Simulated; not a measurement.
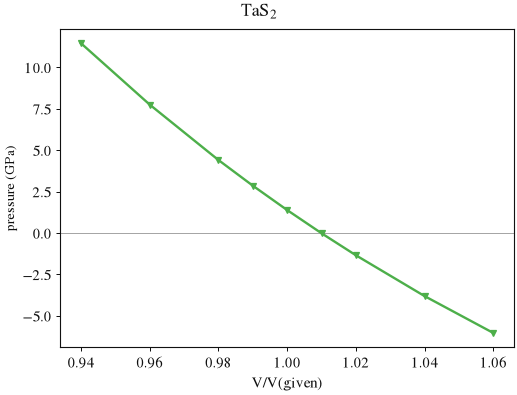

**Figure.** Pressure against V/V(given) for TaS₂, space group P-3m1 (No. 164).

V(given) is 18.98 Å³/atom.

The pressure falls from 11.5 GPa at V/V(given) 0.94 to −6.0 GPa at 1.06, and changes sign near 1.01. The volume at zero pressure from a fit of the pressures is 19.2 Å³/atom. The bulk modulus from that fit is 138 GPa.

How it was computed, with an electronic-structure code: periodic Kohn-Sham DFT of a crystal at fixed atoms, scaled to the stated factor times the given cell; pressure positive in compression. Level: LDA.

- method: all-electron PAW
- relativity: scalar
- k mesh: 9×9×5
- occupations: Fermi–Dirac
- smearing width: 0.03 eV
- nucleus: Gaussian

The given structure:
```
Ta S
1.0
     3.35000    0.00000    0.00000
    -1.67500    2.90119    0.00000
     0.00000    0.00000    5.86000
Ta S
1 2
Direct
  0.00000 0.00000 0.00000
  0.33333 0.66667 0.25000
  0.66667 0.33333 0.75000
```

Caveats: field gradient without spin-orbit coupling on heavy atoms; no gap: field gradients move with the k mesh; no spin-orbit coupling on heavy atoms; the atomic fractions, and in a volume scan the shape, are frozen while scaling, which makes layered, chain and framework solids too stiff.

Timing: 9 timed runs behind this (inputs of 3 atoms) took 14 to 29 s of wall time each (median 15 s), on one thread of Arm Neoverse V2. Launch command: `dft run input.yaml --threads 1 --pin off --max-ram 6144MiB --backend cpu --events-out ev --progress --plain --runs-dir out`. The hosts were shared, and the program was a development build.
